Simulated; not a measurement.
Cell and atoms:

```cif
data_structure
_symmetry_space_group_name_H-M 'P 1'
_symmetry_Int_Tables_number 1
_cell_length_a 3.0138
_cell_length_b 3.0138
_cell_length_c 7.1631
_cell_angle_alpha 90.000
_cell_angle_beta 90.000
_cell_angle_gamma 120.000
_cell_volume 56.35
loop_
_atom_site_label
_atom_site_type_symbol
_atom_site_fract_x
_atom_site_fract_y
_atom_site_fract_z
_atom_site_occupancy
Ta1 Ta 0.00000 0.00000 0.00000 1
Ta2 Ta 0.66667 0.33333 0.33333 1
Ta3 Ta 0.33333 0.66667 0.66667 1
```

Q: Say what kind of structure these coordinates give.

A: The element is tantalum. The atoms follow space group R-3m (No. 166); the Bravais lattice is rhombohedral (trigonal R). The cell holds three atoms. Ta is coordinated by twelve Ta in a cuboctahedral arrangement at 2.95 to 3.01 Å. The bonds build a three-dimensional framework.

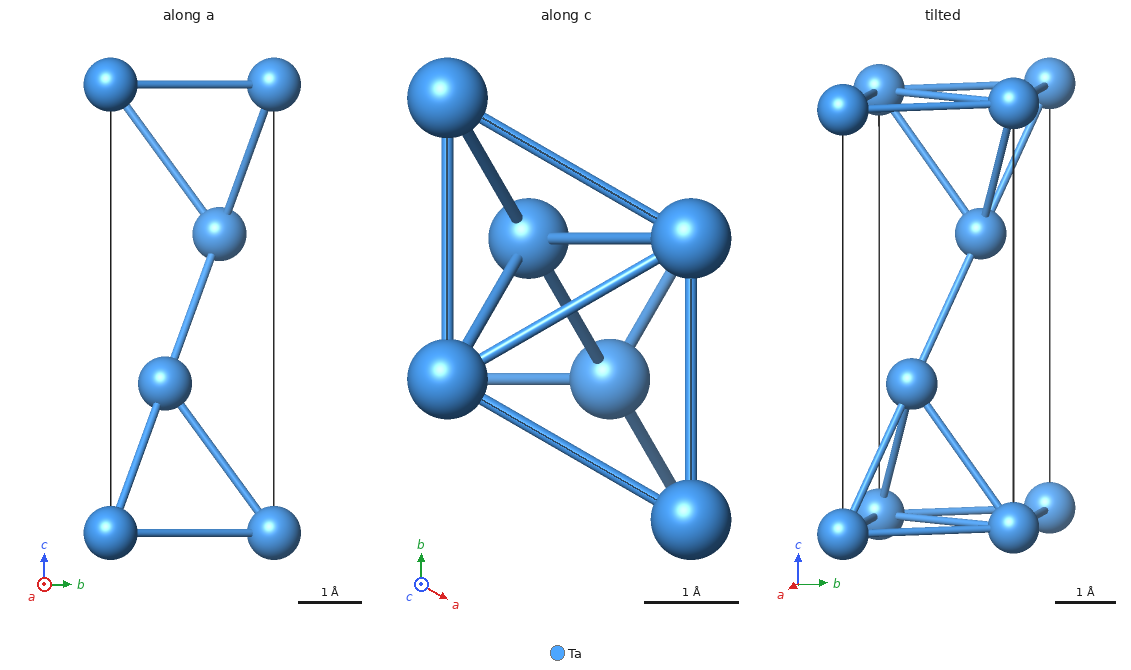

View along the a axis, along the c axis and slightly off an axis, drawn as a ball-and-stick model. The conventional unit cell is drawn as a box.

Starting structure: a structure as deposited in the Crystallography Open Database. The cell was then strained or its atoms displaced on purpose. It went into a calculation with the program.

At this level of theory the cell isn't at rest (stretched, at -6 GPa), so its distances can differ from those at equilibrium, the more so the softer the solid.

Cost: the run behind this needed 53 s on one thread of Arm Neoverse V1, with a peak memory of 0.66 GiB. Command: `dft run input.yaml --threads 1 --pin off --max-ram 3072MiB --backend cpu --events-out ev --progress --plain --runs-dir out`. The host was shared, so the time is rough. The program was a development build.
